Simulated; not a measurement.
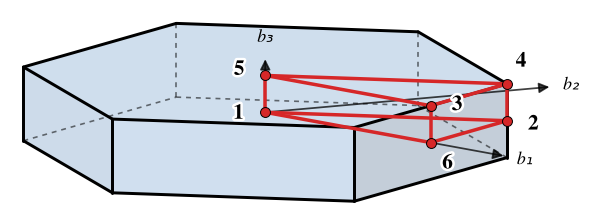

The first Brillouin zone of a primitive hexagonal lattice (hP; extended symbol hP2) is drawn with its special points numbered. Crystal: Al2GaN3, the end point of a relaxation with the program, DFT PBE, scalar-relativistic, plane waves, PAW. Symmetry computed with spglib at a tolerance of 0.002 Å; standard conventional cell.

a = 3.158 Å, b = 3.158 Å, c = 15.304 Å, α = 90.00°, β = 90.00°, γ = 120.00°.

Labels and path follow the convention of Hinuma et al. (2017), as computed by seekpath; the arrows show the directions of the reciprocal primitive vectors b₁, b₂, b₃, in which coordinates are given.

Q: Which special point is each number?

A:
| no. | label | coordinates |
| --- | --- | --- |
| 1 | Γ | (0, 0, 0) |
| 2 | K | (1/3, 1/3, 0) |
| 3 | L | (1/2, 0, 1/2) |
| 4 | H | (1/3, 1/3, 1/2) |
| 5 | A | (0, 0, 1/2) |
| 6 | M | (1/2, 0, 0) |

The PBE cell relaxation behind this (12 atoms in its input) took 61 s (wall time) on 2 threads of Arm Neoverse V1, with a peak memory of 0.5 GiB. The host was shared, so the time is rough. The program was a development build.
